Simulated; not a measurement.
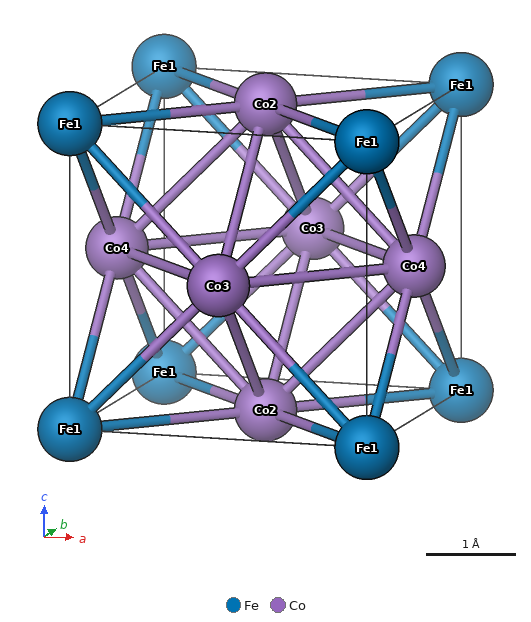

The input geometry of run 1 (ball-and-stick view of the cell of the calculation, seen slightly off an axis; atoms are numbered from 1 in the order of the input). An atom can appear more than once, as a periodic image.

# What a change does: single-point calculation on FeCo₃

System: FeCo₃ (Pm-3m, 4 atoms in the cell).
Method of run 1: DFT r2SCAN, scalar-relativistic, plane waves, PAW, spin-polarised.

The structure derives from a Materials Project entry. Text and figures count atoms from 1; the logs count them from 0 in places.

## Input, run 1
```yaml
crystal:
  lattice:
    - [3.53570262, 0.0, 0.0]
    - [0.0, 3.53570262, 0.0]
    - [0.0, 0.0, 3.53570262]
  atoms:
    - { symbol: Fe, position: [0.0, 0.0, 0.0], spin: 4.0 }
    - { symbol: Co, position: [0.5, 0.5, 0.0], spin: 3.0 }
    - { symbol: Co, position: [0.5, 0.0, 0.5], spin: 3.0 }
    - { symbol: Co, position: [0.0, 0.5, 0.5], spin: 3.0 }
basis:
  ecutwfc: 500
kpoints:
  mp_grid: { grid: [12, 12, 12] }
hamiltonian:
  xc: r2scan
scf:
  occupations: { method: gaussian, width: 0.1 }
  lower_state_search: "off"
output:
  forces: true
  stress: true
  eigenvalues: true
  populations: true
magnetization:
  spin_polarized: true
```

Launched with:
```bash
dft run input.yaml --threads 1 --pin off --max-ram 2560MiB --backend cpu --events-out ev --progress --plain --runs-dir out
```

Hardware: 1 thread of Intel Xeon (Granite Rapids), 192 GiB of memory available, shared host.

## Output, shortened to warnings, some set-up lines, iterations and results (run 1)
```
Basis set: ecut = 500 eV, 1141 PW (Γ), exchange–correlation on 108×108×108 points (64 copies of the dense FFT grid, shifted against one another)
Symmetry: 48 space group operations
k-points: 84 of 1728
Initial density: superposition of atomic densities (chi_scale 0.1, normalization cell)
[...]
SCF iter   1: F=-19879.467117 eV  HF=-19878.998349 eV  |F-HF|=4.69e-1  |Δ(HF+E_count)|=         —  Δρ=9.51e-2 (↑9.51e-2 ↓6.78e-2)  dr2=1.15e0  dr2_τ=7.87e-2  dr2_m=2.42e0  …
SCF iter   2: F=-19880.370108 eV  HF=-19879.980000 eV  |F-HF|=3.90e-1  |Δ(HF+E_count)|=   9.82e-1  Δρ=1.85e-2 (↑1.24e-2 ↓1.85e-2)  dr2=1.44e-1  dr2_τ=5.77e-3  dr2_m=3.65e-2  …
SCF iter   3: F=-19880.464724 eV  HF=-19880.221450 eV  |F-HF|=2.43e-1  |Δ(HF+E_count)|=   2.41e-1  Δρ=1.22e-2 (↑8.13e-3 ↓1.22e-2)  dr2=7.21e-2  dr2_τ=1.23e-3  dr2_m=1.20e-2  …
SCF iter   4: F=-19880.515287 eV  HF=-19880.356557 eV  |F-HF|=1.59e-1  |Δ(HF+E_count)|=   1.35e-1  Δρ=8.36e-3 (↑7.37e-3 ↓8.36e-3)  dr2=3.46e-2  dr2_τ=4.31e-4  dr2_m=4.69e-3  …
SCF iter   5: F=-19880.566371 eV  HF=-19880.491936 eV  |F-HF|=7.44e-2  |Δ(HF+E_count)|=   1.35e-1  Δρ=7.23e-3 (↑4.87e-3 ↓7.23e-3)  dr2=1.55e-2  dr2_τ=2.47e-4  dr2_m=3.02e-3  …
[... 7 lines ...]
SCF iter  13: F=-19880.619232 eV  HF=-19880.619231 eV  |F-HF|=1.22e-7  |Δ(HF+E_count)|=   1.65e-5  Δρ=4.90e-5 (↑3.17e-5 ↓4.90e-5)  dr2=1.78e-6  dr2_τ=1.56e-8  dr2_m=7.88e-8  …
SCF iter  14: F=-19880.619232 eV  HF=-19880.619232 eV  |F-HF|=4.39e-7  |Δ(HF+E_count)|=   2.88e-7  Δρ=2.34e-5 (↑1.71e-5 ↓2.34e-5)  dr2=4.28e-7  dr2_τ=1.11e-8  dr2_m=1.77e-8  …
SCF iter  15: F=-19880.619232 eV  HF=-19880.619232 eV  |F-HF|=1.93e-7  |Δ(HF+E_count)|=   4.94e-7  Δρ=1.20e-5 (↑1.16e-5 ↓1.20e-5)  dr2=7.50e-8  dr2_τ=4.82e-9  dr2_m=5.10e-9  …
SCF iter  16: F=-19880.619232 eV  HF=-19880.619232 eV  |F-HF|=8.71e-9  |Δ(HF+E_count)|=   2.11e-7  Δρ=9.37e-6 (↑5.44e-6 ↓9.37e-6)  dr2=5.69e-8  dr2_τ=5.76e-10  dr2_m=2.84e-9  …
SCF 1 converged in 16 iterations: F = -19880.619232 eV  dr2 = 5.69e-8
this state was not tested for a lower state beside it, because the mixer in use, unlike msr1, does not test its closes by its own steps (another_mixer; see scf.mixing.algorithm and scf.lower_state_search)
SCF converged after 16 iterations
Magnetization: 8.1663 μB (37.5831 up, 29.4169 down)
Absolute magnetization: 9.2106 μB (∫|ρ↑−ρ↓|, with the PAW one-centre terms)
Spin contamination: 0.2780 ħ² per cell (⟨S²⟩ above its minimum at these occupations)
Per-site moments (μB) at R_I (Å): [(2.9188627286511553, 1.0312992107801802), (1.9001122229890215, 1.0312992107801802), (1.900112222989024, 1.0312992107801802), (1.9001122229890213, 1.0312992107801802)]
Free energy (F): -19880.619232 eV
Harris-Foulkes:  -19880.619232 eV  (|F-HF|=8.71e-9)
Internal energy: -19880.607801 eV  (E = F + TS)
E sigma→0 (E₀):  -19880.613517 eV
Entropy (-TS):   -0.011431 eV (-2.858 meV/atom)
Fermi energy:    18.737171 eV
--- Per-component energies (eV) ---
  E_band       = -1048.186850
  E_kinetic    = 1710.400573
  E_local      = -10623.720136  (includes V_loc(G=0)·N_el)
  E_nonlocal   = 1593.378208
  E_hartree    = 4459.200948
  E_xc         = -585.833072
  E_vxc        = -857.483298  (∫ρ·V_xc dr)
  E_paw        = -5951.812433  (= ΣΔE_a)
  E_vpaw       = -1845.419119  (= ΣTr[D̂ρ^β])
  E_aug_tail   = 0.000377  (compensation charges beyond the density's cutoff)
  E_vtau       = 56.255478  (kinetic-family band-sum trace: ∫τ·v_τ [+ j·A + Jᵃ·Aᵃ] dr)
  E_ewald      = -10481.047173
  E_core_change = -1.175094  (= ΣΔE_core)
  E_smearing   = -0.011431  (= −TS)
  E_closure    = -0.000000  (closes the sum)
  Σ components = -19880.619232   (vs F -19880.619232, Δ=0.00e0)
--- Forces (eV/Å), atoms counted from 1 ---
  atom   1  Fe    -0.00000000     0.00000000    -0.00000000
  atom   2  Co     0.00000000    -0.00000000     0.00000000
  atom   3  Co     0.00000000    -0.00000000     0.00000000
  atom   4  Co     0.00000000     0.00000000     0.00000000
  max |Σ_I F_I| component: 4.08e-28 eV/Å
--- Stress (GPa, compression-positive) ---
        0.244343      -0.000000       0.000000
        0.000000       0.244343      -0.000000
        0.000000       0.000000       0.244343
  P = ⅓ Tr σ = 0.2443 GPa (2.443 kbar)
--- Löwdin populations: 4 sites ---
  site symbol       q [e]    m [muB]
     0     Fe     15.7338     2.9363
     1     Co     16.7580     1.8842
     2     Co     16.7580     1.8842
     3     Co     16.7580     1.8842
  spilling = 0.014810 (of n_electrons = 67.000000)
```

The input of run 2 differs as follows (lines with − go, lines with + come):
```diff
-    - [3.53570262, 0.0, 0.0]
-    - [0.0, 3.53570262, 0.0]
-    - [0.0, 0.0, 3.53570262]
+    - [3.4879169971, 0.0, 0.0]
+    - [0.0, 3.4879169971, 0.0]
+    - [0.0, 0.0, 3.4879169971]
```

How does run 2 compare with run 1?

With the same functional and potentials, run 2 lies 12.5 meV per atom higher. The net moment of the cell goes from 8.17 to 7.98 μB. The pressure goes from 0.24 to 9.02 GPa. The volume per atom goes from 11.05 to 10.61 Å³. The cell is scaled evenly with the atoms at fixed fractional positions, so −ΔP/Δ ln V estimates the bulk modulus midway between the two volumes: about 210 GPa. The SCF takes 17 iterations against 16. The plane waves at Γ go from 1141 to 1045.

## Output, shortened to warnings, some set-up lines, iterations and results (run 2)
```
Basis set: ecut = 500 eV, 1045 PW (Γ), exchange–correlation on 108×108×108 points (64 copies of the dense FFT grid, shifted against one another)
Symmetry: 48 space group operations
k-points: 84 of 1728
Initial density: superposition of atomic densities (chi_scale 0.1, normalization cell)
[...]
SCF iter   1: F=-19879.450198 eV  HF=-19878.874480 eV  |F-HF|=5.76e-1  |Δ(HF+E_count)|=         —  Δρ=1.02e-1 (↑1.02e-1 ↓6.93e-2)  dr2=1.14e0  dr2_τ=8.54e-2  dr2_m=2.62e0  …
SCF iter   2: F=-19880.341822 eV  HF=-19879.907923 eV  |F-HF|=4.34e-1  |Δ(HF+E_count)|=    1.03e0  Δρ=1.66e-2 (↑1.53e-2 ↓1.66e-2)  dr2=1.38e-1  dr2_τ=6.63e-3  dr2_m=3.92e-2  …
SCF iter   3: F=-19880.424033 eV  HF=-19880.171410 eV  |F-HF|=2.53e-1  |Δ(HF+E_count)|=   2.63e-1  Δρ=1.17e-2 (↑8.21e-3 ↓1.17e-2)  dr2=7.05e-2  dr2_τ=9.81e-4  dr2_m=8.69e-3  …
SCF iter   4: F=-19880.471948 eV  HF=-19880.308795 eV  |F-HF|=1.63e-1  |Δ(HF+E_count)|=   1.37e-1  Δρ=8.19e-3 (↑7.47e-3 ↓8.19e-3)  dr2=3.37e-2  dr2_τ=3.75e-4  dr2_m=4.39e-3  …
SCF iter   5: F=-19880.522023 eV  HF=-19880.448147 eV  |F-HF|=7.39e-2  |Δ(HF+E_count)|=   1.39e-1  Δρ=7.39e-3 (↑4.86e-3 ↓7.39e-3)  dr2=1.44e-2  dr2_τ=2.26e-4  dr2_m=3.87e-3  …
[... 8 lines ...]
SCF iter  14: F=-19880.569306 eV  HF=-19880.569305 eV  |F-HF|=4.91e-7  |Δ(HF+E_count)|=   2.62e-6  Δρ=2.69e-5 (↑1.99e-5 ↓2.69e-5)  dr2=5.19e-7  dr2_τ=1.19e-8  dr2_m=1.48e-8  …
SCF iter  15: F=-19880.569306 eV  HF=-19880.569306 eV  |F-HF|=1.06e-7  |Δ(HF+E_count)|=   6.94e-7  Δρ=1.61e-5 (↑9.20e-6 ↓1.61e-5)  dr2=1.02e-7  dr2_τ=3.17e-9  dr2_m=1.16e-8  …
SCF iter  16: F=-19880.569306 eV  HF=-19880.569306 eV  |F-HF|=6.39e-9  |Δ(HF+E_count)|=   1.23e-7  Δρ=1.18e-5 (↑5.68e-6 ↓1.18e-5)  dr2=7.98e-8  dr2_τ=6.06e-10  dr2_m=6.99e-9  …
SCF iter  17: F=-19880.569306 eV  HF=-19880.569306 eV  |F-HF|=1.07e-8  |Δ(HF+E_count)|=   1.61e-8  Δρ=5.08e-6 (↑3.93e-6 ↓5.08e-6)  dr2=1.92e-8  dr2_τ=1.55e-10  dr2_m=1.50e-9  …
SCF 1 converged in 17 iterations: F = -19880.569306 eV  dr2 = 1.92e-8
this state was not tested for a lower state beside it, because the mixer in use, unlike msr1, does not test its closes by its own steps (another_mixer; see scf.mixing.algorithm and scf.lower_state_search)
SCF converged after 17 iterations
Magnetization: 7.9792 μB (37.4896 up, 29.5104 down)
Absolute magnetization: 8.9870 μB (∫|ρ↑−ρ↓|, with the PAW one-centre terms)
Spin contamination: 0.2600 ħ² per cell (⟨S²⟩ above its minimum at these occupations)
Per-site moments (μB) at R_I (Å): [(2.8468313686993527, 1.0173610263569075), (1.8567743308287261, 1.0173610263569075), (1.8567743308287277, 1.0173610263569075), (1.8567743308287266, 1.0173610263569075)]
Free energy (F): -19880.569306 eV
Harris-Foulkes:  -19880.569306 eV  (|F-HF|=1.07e-8)
Internal energy: -19880.556472 eV  (E = F + TS)
E sigma→0 (E₀):  -19880.562889 eV
Entropy (-TS):   -0.012834 eV (-3.209 meV/atom)
Fermi energy:    19.653017 eV
--- Per-component energies (eV) ---
  E_band       = -989.229867
  E_kinetic    = 1716.021531
  E_local      = -10399.709135  (includes V_loc(G=0)·N_el)
  E_nonlocal   = 1592.947502
  E_hartree    = 4376.027644
  E_xc         = -587.727106
  E_vxc        = -860.327666  (∫ρ·V_xc dr)
  E_paw        = -5952.301195  (= ΣΔE_a)
  E_vpaw       = -1846.660345  (= ΣTr[D̂ρ^β])
  E_aug_tail   = 0.000386  (compensation charges beyond the density's cutoff)
  E_vtau       = 56.443457  (kinetic-family band-sum trace: ∫τ·v_τ [+ j·A + Jᵃ·Aᵃ] dr)
  E_ewald      = -10624.641005
  E_core_change = -1.175094  (= ΣΔE_core)
  E_smearing   = -0.012834  (= −TS)
  E_closure    = -0.000000  (closes the sum)
  Σ components = -19880.569306   (vs F -19880.569306, Δ=0.00e0)
--- Forces (eV/Å), atoms counted from 1 ---
  atom   1  Fe    -0.00000000     0.00000000     0.00000000
  atom   2  Co     0.00000000    -0.00000000     0.00000000
  atom   3  Co    -0.00000000    -0.00000000    -0.00000000
  atom   4  Co     0.00000000    -0.00000000     0.00000000
  max |Σ_I F_I| component: 1.16e-28 eV/Å
--- Stress (GPa, compression-positive) ---
        9.016394       0.000000       0.000000
        0.000000       9.016394       0.000000
        0.000000      -0.000000       9.016394
  P = ⅓ Tr σ = 9.0164 GPa (90.164 kbar)
--- Löwdin populations: 4 sites ---
  site symbol       q [e]    m [muB]
     0     Fe     15.7529     2.8654
     1     Co     16.7592     1.8393
     2     Co     16.7592     1.8393
     3     Co     16.7592     1.8393
  spilling = 0.014468 (of n_electrons = 67.000000)
```

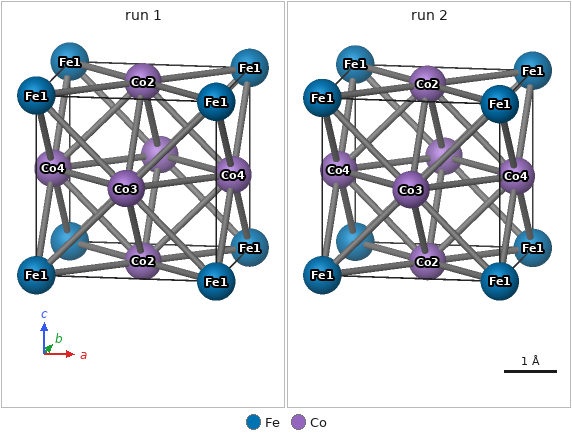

The two input geometries at one scale (ball-and-stick view of the cell of the calculation, seen slightly off an axis). The atoms keep their places relative to the cell (all moves are under 0.005 Å). Cell: a = b = c 3.536 → 3.488 Å (−1.4 %). Volume −4.0 %. Among the contacts that change: Co2–Co3 2.500 → 2.466 Å, Fe1–Co2 2.500 → 2.466 Å.

## The two runs side by side

| quantity | run 1 | run 2 |
| --- | --- | --- |
| outcome | converged | converged |
| free energy per atom (eV) | −4970.1548 | −4970.1423 |
| energy per atom, smearing taken to zero (eV) | −4970.1534 | −4970.1407 |
| gap on the mesh (eV) | 0.00 | 0.00 |
| net moment of the cell (μB) | 8.17 | 7.98 |
| absolute moment of the cell (μB) | 9.21 | 8.99 |
| pressure (GPa) | 0.24 | 9.02 |
| volume per atom (Å³) | 11.05 | 10.61 |
| largest force (eV/Å) | 0.000 | 0.000 |
| SCF iterations | 16 | 17 |
| irreducible k-points | 84 | 84 |
| plane waves at Γ | 1141 | 1045 |
| wall time (shared host) | 37 s | 38 s |

For both runs: The electronic state found may not be the lowest one. Warnings: no lower state was ruled out. For run 2: The cell is under a pressure of 9.0 GPa at this level, so it is not at its volume of zero pressure.
